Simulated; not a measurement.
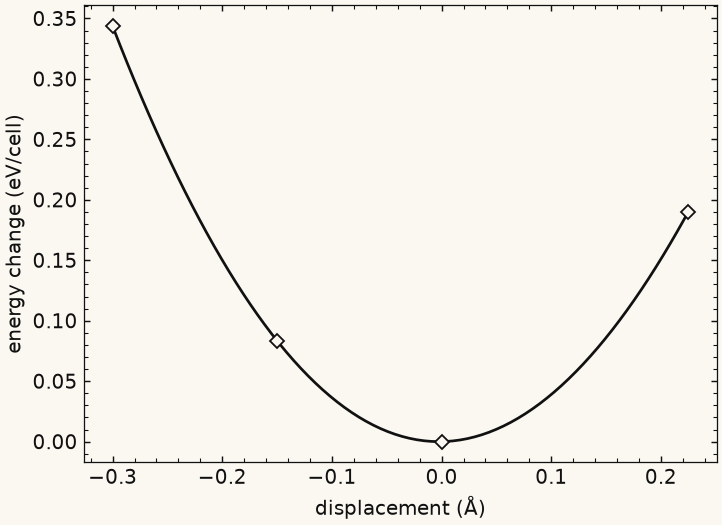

The plot gives the computed energy change against displacement for AlNi, space group P4/mmm (No. 123).

Starting cell:
```
CELL_PARAMETERS angstrom
4.04266 0.00000 -2.86941
-4.04266 0.00000 -2.86941
0.00000 4.04270 2.86941
ATOMIC_POSITIONS crystal
Al 0.00000 0.50000 0.50000
Al 0.50000 0.50000 0.00000
Al 0.00000 0.00000 0.00000
Al 0.50000 0.00000 0.50000
Ni 0.00000 0.00000 0.50000
Ni 0.50000 0.00000 0.00000
Ni 0.00000 0.50000 0.00000
Ni 0.50000 0.50000 0.50000
```

Method: one atom of a crystal moved along a line, all else fixed, by plane-wave density functional theory with PAW datasets, free energies less that of the undisturbed cell, pressure positive in compression; scalar-relativistic. Level: PBEsol, no spin polarisation.

```
       setting                              value
   wave cutoff                             420 eV
        k mesh                           16×16×16
   occupations                           Gaussian
smearing width                            0.15 eV
       k shift             (0, 0, 0) (mesh steps)
         start                            relaxed
    moved atom                                  5
     direction  (0, 0, 1) (Cartesian unit vector)
```

From this curve and the settings, what does the calculation give for the force along the direction (sum over moved atoms) and pressure at the same points?

The force along the direction (sum over moved atoms) falls from 2.38 eV/Å at displacement −0.300 Å to −1.73 eV/Å at 0.225 Å, and changes sign near 0.00 Å. The pressure goes from 2.070 GPa at displacement −0.300 Å to 1.164 GPa at 0.225 Å, not monotonically, with a low of 0.005 GPa at 0.000 Å.

| displacement (Å) | force along the direction (sum over moved atoms) (eV/Å) | pressure (GPa) |
| --- | --- | --- |
| −0.300 | 2.38 | 2.070 |
| −0.150 | 1.12 | 0.519 |
| 0.000 | 0.00 | 0.005 |
| 0.225 | −1.73 | 1.164 |

Caveats: no spin polarisation, a magnetic state may lie lower.

Cost: 4 of the runs behind this (PBEsol single point; inputs of 8 atoms) took 90 s to 2.2 min of wall time each, on one thread of Intel Xeon 6975P-C (Granite Rapids). Launch command: `dft run input.yaml --threads 1 --pin off --max-ram 2560MiB --backend cpu --events-out ev --progress --plain --runs-dir out`. The hosts were shared with other jobs. The program was a development build.
